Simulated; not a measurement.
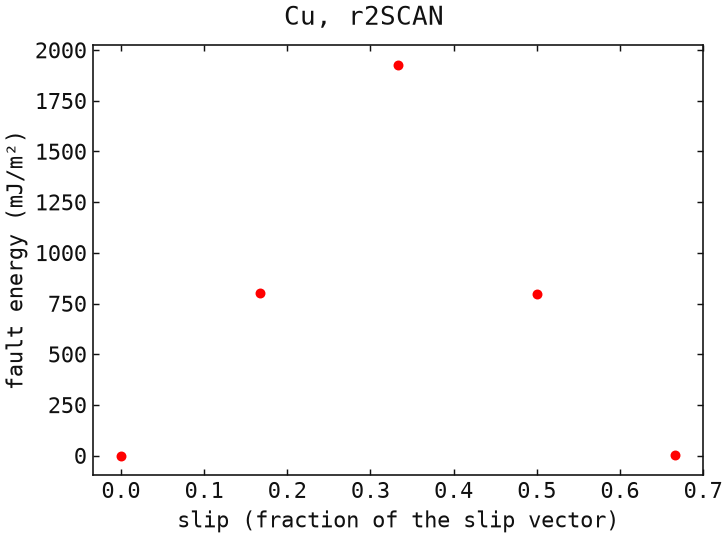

The figure shows the fault energy against slip for Cu, space group P6_3/mmc (No. 194).

Structure:
```xyz
8
Lattice="-1.2647 -2.1905 0.0000 1.2647 -2.1905 0.0000 0.0000 0.0000 16.5279" Properties=species:S:1:pos:R:3 pbc="T T T"
Cu    0.0000    0.0000    7.2309
Cu    0.0000    0.0000   15.4949
Cu    0.0000   -2.9206    1.0330
Cu    0.0000   -2.9206    9.2969
Cu    0.0000    0.0000    3.0990
Cu    0.0000    0.0000   11.3629
Cu    0.0000   -1.4603    5.1650
Cu    0.0000   -1.4603   13.4289
```

How it was computed, with an electronic-structure code: rigid slide of a crystal across a plane by tilting cell vector c, one fault a cell, unrelaxed, by plane-wave density functional theory with PAW datasets, free energies less that of the undisturbed cell; scalar-relativistic. Level: r2SCAN, no spin polarisation.

```
          setting                                       value
      wave cutoff                                      500 eV
           k mesh                                     21×21×3
      occupations                                    Gaussian
   smearing width                                     0.15 eV
          k shift                      (0, 0, 0) (mesh steps)
            start                                     relaxed
height of the cut               0 (fraction of cell vector c)
      slip vector  (1, 1) (multiples of cell vectors a and b)
```

From this curve and the settings, what does the calculation give for the shear traction at the same points?

The shear traction goes from 0.00 GPa at slip 0.0000 to 0.09 GPa at 0.6667, not monotonically, with a high of 21.10 GPa at 0.1667 and a low of −20.98 GPa at 0.5000.

```tsv
slip (fraction of the slip vector)	shear traction (GPa)
0.0000	0.00
0.1667	21.10
0.3333	-0.15
0.5000	-20.98
0.6667	0.09
```

Timing: 5 of the runs behind this (r2SCAN single point; inputs of 8 atoms) needed 20 s to 2.2 min of wall time each (median 2.1 min), on 2 threads of AMD EPYC 9R45 (Zen 5). Launch command: `dft run input.yaml --threads 2 --pin off --max-ram 5120MiB --backend cpu --events-out ev --progress --plain --runs-dir out`. The hosts were shared with other jobs. The program was a development build.
